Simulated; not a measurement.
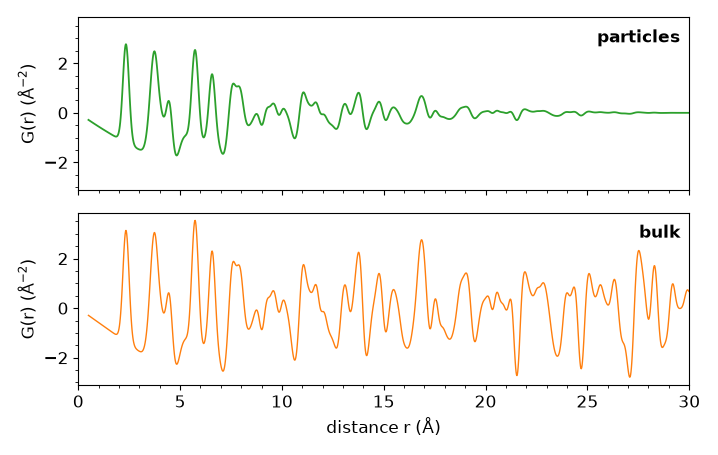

Simulated X-ray pair distribution function, G(r) = R(r)/r − 4πρ₀r, summed over the atomic distances of the structure with each pair weighted by the product of the atomic numbers (X-ray weights at Q = 0); every distance is a Gaussian of σ = 0.15 Å, for spherical particles of Si with the bulk structure: the bulk G(r) is multiplied by the envelope of a sphere of diameter D, 1 − 3r/2D + r³/2D³, with no surface relaxation. The number density is 0.0464 atoms per Å³. Structure used: the end point of a relaxation with DFT PBEsol, scalar-relativistic, plane waves, PAW.

Q: How large are the particles?

A: About 30 Å (3.0 nm): the signal is half of the bulk amplitude at r ≈ 10.4 Å and vanishes at r = D, fading from view somewhat earlier.

Q: Roughly how many atoms does one particle hold?

A: About 660 (number density 0.0464 Å⁻³ times πD³/6).

Timing: the PBEsol cell relaxation behind this (12 atoms in its input) took 1.9 min on one thread (processor not recorded). The program was a development build.
